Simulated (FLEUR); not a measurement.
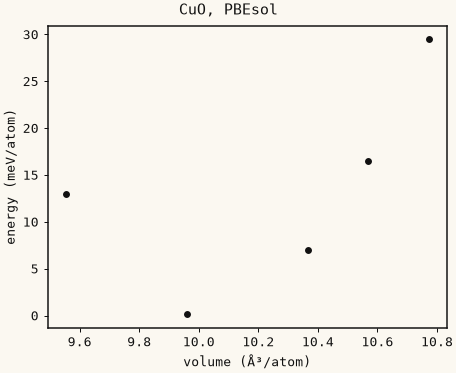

The picture above shows the energy against volume for CuO, space group Cc (No. 9).

Cell as given: a = 2.904 Å, b = 2.904 Å, c = 5.132 Å, α = 97.78°, β = 97.78°, γ = 72.32°; 4 atoms.

Computed with FLEUR MaX-R8.1 (later development tree): all-electron LAPW DFT, no spin polarisation; energies at scaled volumes of the given cell, shape and fractions fixed, counted from the fit's minimum, third-order Birch-Murnaghan fit. Level: PBEsol.

- k mesh: 10×10×5
- occupations: Fermi–Dirac
- smearing width: 0.05 eV
- potentials: all electron
- program settings: basis FLAPW, kmax 5.36 1/bohr

The points at volume 9.76 Å³/atom and 10.16 Å³/atom are left out of the plot. What values does the calculation give there?

| volume (Å³/atom) | energy (meV/atom) |
| --- | --- |
| 9.76 | 3.80 |
| 10.16 | 1.36 |

Note: the atomic fractions, and in a volume scan the shape, are frozen while scaling, which makes layered, chain and framework solids too stiff.
